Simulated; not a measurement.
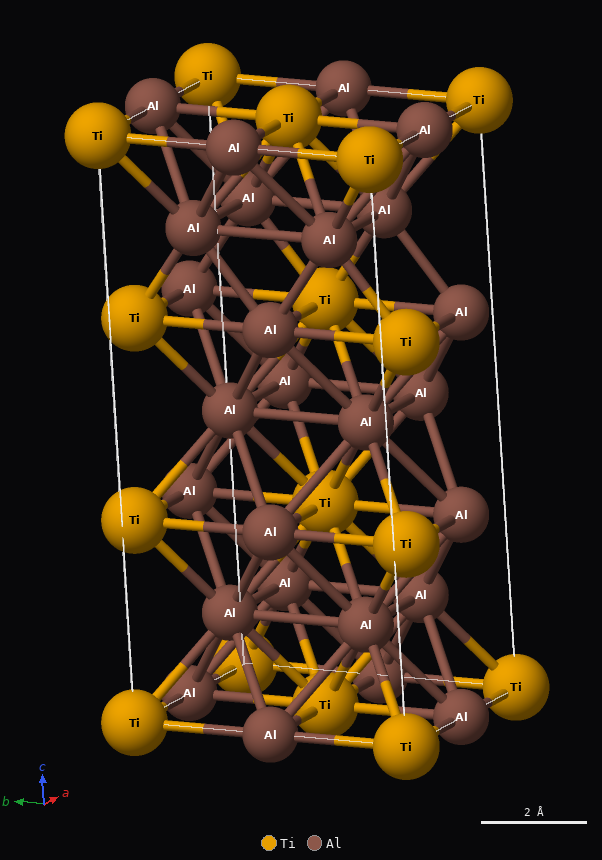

The figure gives a ball-and-stick picture of the atoms, viewed from a general direction. The frame is the conventional unit cell; atoms at its boundary are shown with their periodic copies.

TiAl$_{3}$, space group Cm (No. 8), a = 5.58 Å, b = 5.58 Å, c = 11.99 Å, α = 90.00°, β = 98.93°, γ = 90.00°.

Method used: DFT PBEsol, scalar-relativistic, plane waves, PAW. It ran with E_cut = 420 eV, k-points about 0.13 Å⁻¹ apart, Gaussian smearing of 0.15 eV, no spin polarisation.

What is the band gap, if any?

Answer. No gap: in this calculation bands cross the Fermi level.

State the hydrostatic pressure.

Answer. The computed pressure is 3.5 GPa (compressed: it would expand). The stress isn't hydrostatic: its largest component is 10.2 GPa in size.

Provenance: a structure listed in the Materials Project. The cell was then strained or its atoms displaced on purpose. A calculation with the program used it as input.

At this level of theory the run's own cell isn't at rest (forces up to 3.6 eV/Å), so its distances can differ from those at equilibrium, the more so the softer the solid.

A run of the PBEsol single point behind this (12 atoms in its input) needed 69 s on 2 threads of Arm Neoverse V2, with a peak memory of 1.1 GiB. Command: `dft run input.yaml --threads 2 --pin off --max-ram 5120MiB --backend cpu --events-out ev --progress --plain --runs-dir out`. The host was shared, and the program was a development build.
